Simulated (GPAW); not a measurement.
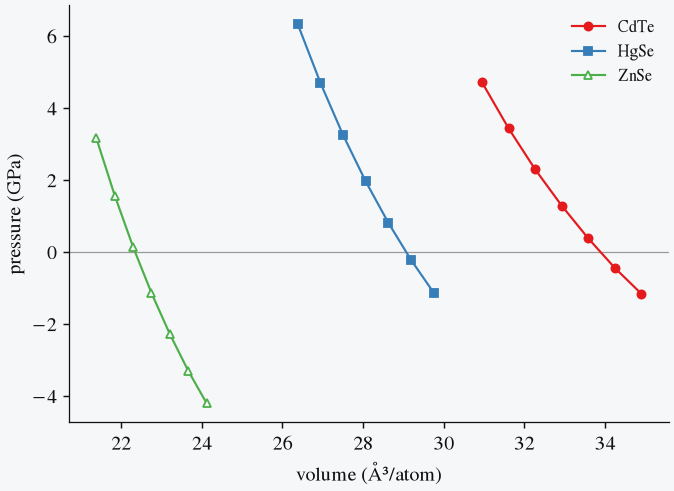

Caption: Pressure against volume, with one curve for each compound, for CdTe, HgSe and ZnSe (all in space group F-43m (No. 216)).

Settings that differ: CdTe: k mesh 6×6×6; HgSe: k mesh 6×6×6; ZnSe: k mesh 7×7×7.

The fitted equilibrium volumes, smallest first, are ZnSe 22.351, HgSe 29.073, CdTe 33.879 Å³/atom. The fitted bulk moduli, smallest first, are CdTe 42.0, HgSe 51.2, ZnSe 65.4 GPa. For CdTe, the pressure falls from 4.71 GPa at volume 30.95 Å³/atom to −1.17 GPa at 34.90 Å³/atom, and changes sign near 33.88 Å³/atom. For HgSe, the pressure falls from 6.32 GPa at volume 26.38 Å³/atom to −1.14 GPa at 29.75 Å³/atom, and changes sign near 29.06 Å³/atom. For ZnSe, the pressure falls from 3.15 GPa at volume 21.39 Å³/atom to −4.21 GPa at 24.12 Å³/atom, and changes sign near 22.35 Å³/atom.

How it was computed, with GPAW 26.7.0: PAW DFT in plane waves, on a grid or in atomic orbitals, no spin polarisation; energies at scaled volumes of the given cell, shape and fractions fixed, counted from the fit's minimum, third-order Birch-Murnaghan fit. Level: PBEsol.

- occupations: Fermi–Dirac
- smearing width: 0.05 eV
- potentials: PAW data sets made by gpaw setup for the functional
- wave cutoff: 600 eV

Caveats: spin-orbit coupling left out, heavy elements (HgSe).

One of the inputs:
```
from ase import Atoms
from ase.eos import EquationOfState
from ase.io import Trajectory
from ase.units import GPa
from gpaw import GPAW, PW, setup_paths

setup_paths.insert(0, '.')

atoms = Atoms(['Hg', 'Se'],
              cell=[[0.0, 3.039, 3.039],
                    [3.039, 0.0, 3.039],
                    [3.039, 3.039, 0.0]],
              scaled_positions=[[0.0, 0.0, 0.0],
                                [0.75, 0.75, 0.75]],
              pbc=True)

traj = Trajectory('eos.traj', 'w')
volumes, energies = [], []
for x in [0.94, 0.96, 0.98, 1.0, 1.02, 1.04, 1.06]:
    a = atoms.copy()
    a.set_cell(atoms.cell * x**(1 / 3), scale_atoms=True)
    calc = GPAW(mode=PW(600),
                xc='PBEsol',
                kpts={'size': (6, 6, 6), 'gamma': True},
                occupations={'name': 'fermi-dirac', 'width': 0.05},
                nbands=18,
                convergence={'density': 1e-05, 'energy': 1e-05},
                maxiter=150,
                txt=f'eos-{x:.2f}.txt')
    a.calc = calc
    energies.append(a.get_potential_energy(force_consistent=True))
    volumes.append(a.get_volume())
    p = -a.get_stress()[:3].mean() / GPa
    calc.write(f'eos-{x:.2f}.gpw')
    traj.write(a)
    print(f'{x:.2f} {volumes[-1]:10.4f} A^3 {energies[-1]:14.6f} eV {p:9.3f} GPa', flush=True)

v0, e0, B = EquationOfState(volumes, energies, eos='birchmurnaghan').fit()
print(f'V0 = {v0:.4f} A^3, E0 = {e0:.6f} eV, B0 = {B / GPa:.2f} GPa')
```

Command:
```bash
gpaw-setup -f PBEsol Hg Se
OMP_NUM_THREADS=1 python run.py
```

Timing: 3 timed runs behind this (PBEsol equation of state; inputs of 2 atoms) took 75 s to 1.7 min of wall time each, on one thread of Arm Neoverse V1. The hosts were shared with other jobs.
